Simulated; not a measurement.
MoP

Input

```
crystal:
  lattice:
    - [-1.6205215541, 2.8068256664, -3.19522666]
    - [3.2410431082, 0.0, -3.19522666]
    - [-1.6205215541, -2.8068256665, -3.19522666]
  atoms:
    - { symbol: Mo, position: [0.3333333333, 0.3333333333, 0.3333333333] }
    - { symbol: Mo, position: [0.0, 0.0, 0.0] }
    - { symbol: Mo, position: [0.6666666667, 0.6666666667, 0.6666666667] }
    - { symbol: P, position: [0.8333333333, 0.5, 0.1666666667] }
    - { symbol: P, position: [0.5, 0.1666666667, 0.8333333333] }
    - { symbol: P, position: [0.1666666667, 0.8333333333, 0.5] }
basis:
  ecutwfc: 420
kpoints:
  mp_grid: { grid: [12, 12, 12] }
hamiltonian:
  xc: pbe
scf:
  occupations: { method: gaussian, width: 0.1 }
output:
  forces: true
  stress: true
  eigenvalues: true
  write_density: true
  write_potential: true
  elf: true
  volumetric_format: npy
relax:
  adjacent_minimum: "off"
  f_tol: 0.015
  max_steps: 60
  cell: { stress_tol: 0.15 }
```

Launched as:

```sh
dft run input.yaml --threads 1 --pin off --max-ram 2560MiB --backend cpu --events-out ev --progress --plain --runs-dir out
```

The fields are those of the relaxed geometry.

Space group P-6m2; computed without spin polarisation.

These are results of DFT PBE, scalar-relativistic, plane waves, PAW, not measurements.

Question: Predict the valence pseudo-density and electron localisation function between the atoms.

Answer: Mo–P (2.46 Å): the density is about 0.54 e/Å³ at the midpoint; the ELF peaks at about 0.80 in the valence shell of P, 0.8 Å from its nucleus, and is about 0.45 at the midpoint.

Question: Does the calculation make it a metal, or give it a gap?

Answer: It has no gap at the Fermi level at this level of theory.

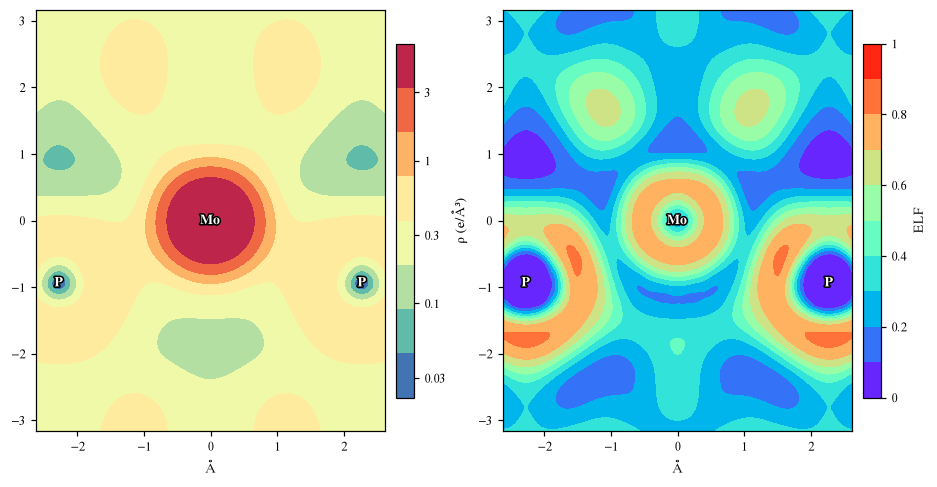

Computed valence pseudo-density and electron localisation function on the (101) plane of the calculation cell, in this order. 

Core electrons are frozen (PAW), and the valence fields are smoothed inside the atomic spheres.

Time and hardware: the PBE cell relaxation behind this (6 atoms in its input) needed 55 s of wall time on one thread of Intel Xeon 6975P-C (Granite Rapids), with a peak memory of 0.74 GiB. The host was shared, and the program was a development build.
